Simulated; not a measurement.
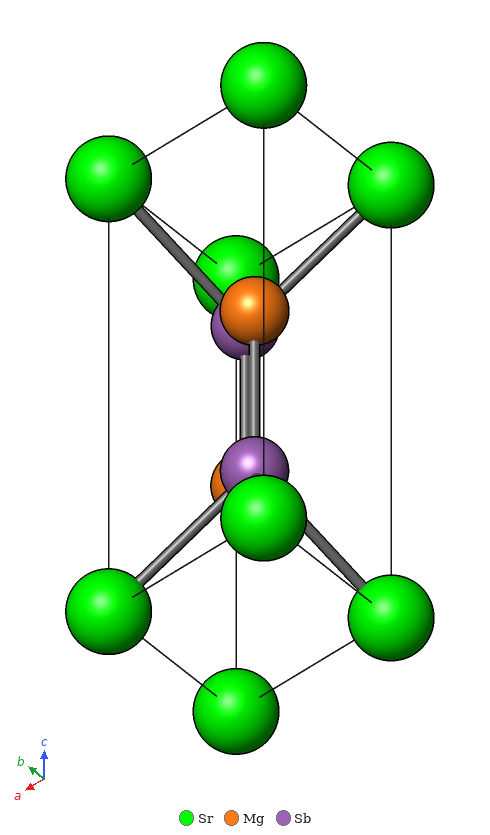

The image is a ball-and-stick drawing of a crystal, viewed from a general direction. Atoms at the boundary of the conventional unit cell (the box) are drawn once for each face, edge or corner they touch.

Bonding distances used: Mg–Sb up to 3.62 Å, Sb–Sr up to 4.28 Å (cut-off distances).

The composition is SrMg$_{2}$Sb$_{2}$.

### Name the structure type.

CaAl₂Si₂ type.

### Does the bonding give isolated units, chains, sheets or a framework?

With all bonds counted the structure is a three-dimensional framework. Leaving out the bonds to Sr, what remains is MgSb layers parallel to (001).

The structure comes from a structure as deposited in the Crystallography Open Database. It is drawn as it came out of a relaxation with DFT r2SCAN, scalar-relativistic, plane waves, PAW.

Timing: the r2SCAN cell relaxation behind this (5 atoms in its input) took 97 s on one thread of Intel Xeon Platinum 8488C (Sapphire Rapids). The host was shared, and the program was a development build.
